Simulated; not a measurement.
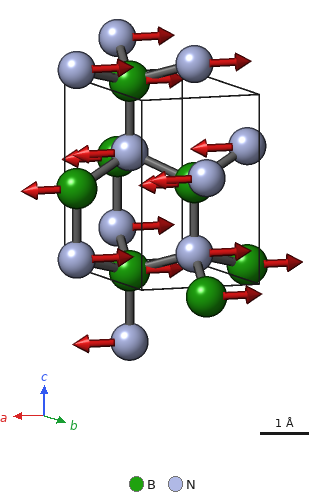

The lowest optical mode of a crystal of BN relaxed at 11 GPa, space group P6₃mc (No. 186), at the zone centre. The red arrows give the relative displacements of the atoms. The picture is a ball-and-stick view of the cell of the calculation, seen from a free direction.

Theory: DFT PBE, scalar-relativistic, plane waves, PAW. Set-up: plane-wave cutoff 420 eV; k-point mesh 12 × 12 × 6; occupations fixed; target pressure 11 GPa; no spin polarisation.

Frequencies are those without the non-analytic (LO–TO) term.

Question: Is the structure stable against all modes at this point?

Answer: Yes: this softest mode has a real frequency, and so have all others here. That speaks for this wave vector alone: the rest of the zone isn't judged here. This is the E₂ mode (doubly degenerate; one member of the set is drawn) at 14.2 THz, the lowest optical level, Raman-active by symmetry. All motion is along a; atoms of one kind move against one another, with no net shift of any sublattice; it mainly bends the B–N bonds; the kinetic energy is shared as N 60 %, B 40 %.

The PBE phonon run behind this took 59 s of wall time on one thread of AMD EPYC 7R43 (Zen 3), with a peak memory of 0.67 GiB. Command: `dft run input.yaml --threads 1 --pin off --max-ram 3072MiB --backend cpu --events-out ev --progress --plain --runs-dir out`. The host was shared, so the time is rough. The program was a development build.
